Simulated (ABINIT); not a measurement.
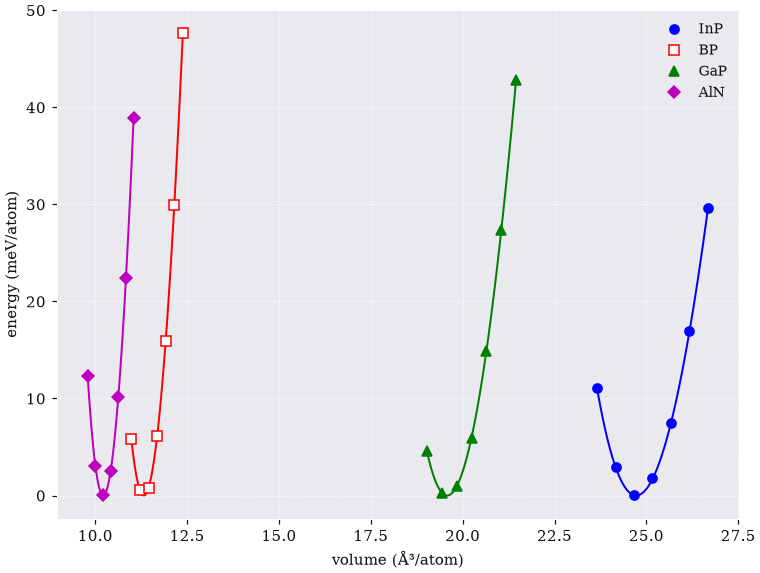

The picture above shows the energy against volume, with one curve for each compound, for AlN, BP, GaP and InP (all in space group F-43m (No. 216)).

Calculation (ABINIT 10.8.3): plane-wave DFT, no spin polarisation; energies at scaled volumes of the given cell, shape and fractions fixed, counted from the fit's minimum, third-order Birch-Murnaghan fit. Level: LDA-VWN.

```json
{"setting": "occupations", "value": "Fermi–Dirac"}
{"setting": "smearing width", "value": "0.05 eV"}
{"setting": "potentials", "value": "JTH PAW LDA v2.0"}
```

Settings that differ: InP: wave cutoff 544 eV, k mesh 8×8×8; BP: wave cutoff 544 eV, k mesh 10×10×10; GaP: wave cutoff 544 eV, k mesh 8×8×8; AlN: wave cutoff 680 eV, k mesh 10×10×10.

Order the curves by fitted equilibrium volume, smallest first.

Answer. AlN 10.216, BP 11.319, GaP 19.576, InP 24.722 Å³/atom.

Order the curves by fitted bulk modulus, smallest first.

Answer. InP 71.0, GaP 90.1, BP 176.4, AlN 210.5 GPa.

Limits of the calculation: pressures at fixed basis lie under the slope of the energies; the cutoff is too low for a sound stress, which is left out (InP, AlN).

The computed values:

InP:
```csv
volume (Å³/atom),energy (meV/atom)
23.66,11.08
24.16,2.91
24.66,0.05
25.17,1.78
25.67,7.44
26.17,16.93
26.68,29.60
```

BP:
```csv
volume (Å³/atom),energy (meV/atom)
10.98,5.83
11.21,0.53
11.45,0.81
11.68,6.09
11.92,15.94
12.15,29.93
12.38,47.65
```

GaP:
```csv
volume (Å³/atom),energy (meV/atom)
19.03,4.59
19.43,0.31
19.84,0.94
20.24,5.96
20.65,14.89
21.05,27.32
21.45,42.86
```

AlN:
```csv
volume (Å³/atom),energy (meV/atom)
9.79,12.31
10.00,3.06
10.21,0.04
10.42,2.50
10.63,10.18
10.83,22.46
11.04,38.92
```

Run times: 4 timed runs behind this (LDA-VWN equation of state; inputs of 2 atoms) needed 37 to 80 s of wall time each, on one thread of Arm Neoverse V1 or Arm Neoverse V2. Launch command: `abinit run.abi > log 2>&1`. The hosts were shared, so the times are rough.
